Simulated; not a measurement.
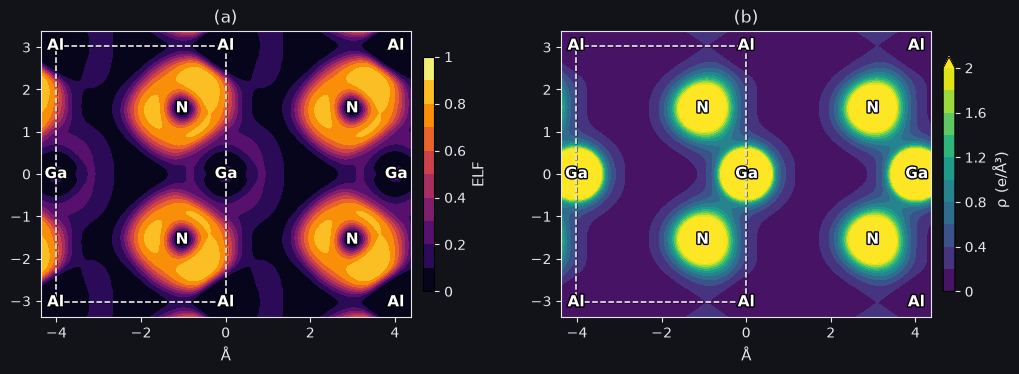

The picture shows: Al3GaN4. (a) electron localisation function; (b) valence electron density on the (011) plane of the conventional cell.

Space group P-42m; a cell that goes back to a database of computed crystals (as listed there, or changed since), not necessarily the ambient phase; computed pressure about 45 GPa in this cell.

Method: DFT PBE, scalar-relativistic, plane waves, PAW.

The density is the valence pseudo-density of a PAW calculation; it isn't the true density close to the nuclei.

What do the fields say about this system?

Answer. The plane passes through Al, Ga and N nuclei. Al–N (1.80 Å): ρ at the midpoint is about 0.79 e/Å³; the ELF peaks at about 0.90 between the atoms; a polar covalent bond. Ga–N (1.86 Å): ρ is about 0.86 e/Å³ halfway; the ELF peaks at about 0.80 in the valence shell of N, 0.7 Å from its nucleus, and is about 0.45 at the midpoint. Between the atoms the lowest density in this plane is 0.06 e/Å³.

Does the calculation give a band gap?

Answer. It is gapped, with a Kohn–Sham gap of 3.1 eV at the computed k-points, an upper bound to the gap of this method.

The PBE single point behind this (8 atoms in its input) took 13 s on 2 threads of Intel Xeon at 2.5 GHz (Skylake/Cascade Lake), with a peak memory of 0.41 GiB. Command: `dft run input.yaml --threads 2 --pin off --max-ram 4096MiB --backend cpu --events-out ev --progress --plain --runs-dir out`. The host was shared, and the program was a development build.
